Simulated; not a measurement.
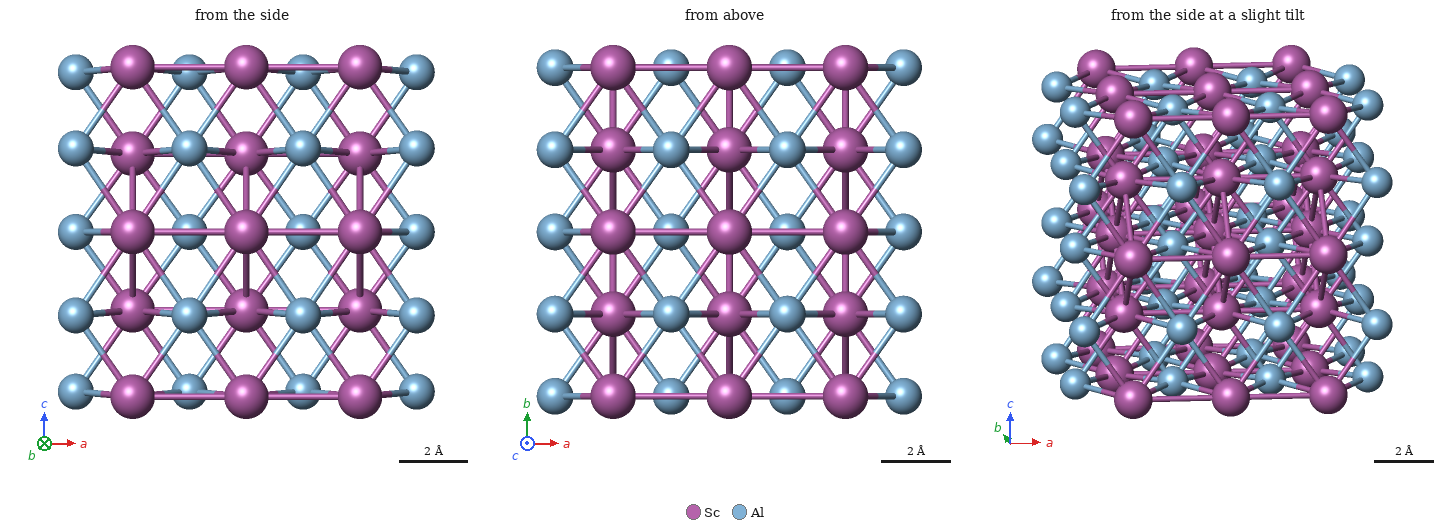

A ball-and-stick picture of a periodic slab, seen from the side, from above and from the side at a slight tilt. The surface normal points up in side views; the vacuum is left out. 3×2 cells are drawn in the plane, with atoms at the edges repeated.

The cell holds 5 Sc, 5 Al. The slab was cut from bulk ScAl (Pm-3m).

Which species face the vacuum on either side?

Answer. The top face ends in Al and Sc, the bottom face in Al and Sc. The two faces are alike.

Read the thickness off the scale bar.

Answer. About 10 Å from the lowest to the highest atom.

How are the atomic planes stacked?

Answer. Five planes: ScAl / ScAl / ScAl / ScAl / ScAl.

On which plane does the slab lie?

Answer. (1 1 0).

Calculation details: DFT PBE, scalar-relativistic, plane waves, PAW; a cutoff energy of 420 eV, k-points on a 10×7×1 grid, Gaussian smearing of 0.1 eV, no spin polarisation.

What work functions does the calculation give?

Answer. 3.78 eV on both faces.

Starting structure: a structure based on an entry of the Materials Project, from which, or from its relaxed cell, a slab was cut. The atoms were relaxed in a fixed cell with the program, DFT PBE, scalar-relativistic, plane waves, PAW.

Run time: the PBE relaxation behind this (10 atoms in its input) took 6 min (wall time) on one thread of Arm Neoverse N1, with a peak memory of 0.67 GiB. Launch command: `dft run input.yaml --threads 1 --pin off --max-ram 2560MiB --backend cpu --events-out ev --progress --plain --runs-dir out`. The host was shared, so the time is rough. The program was a development build.
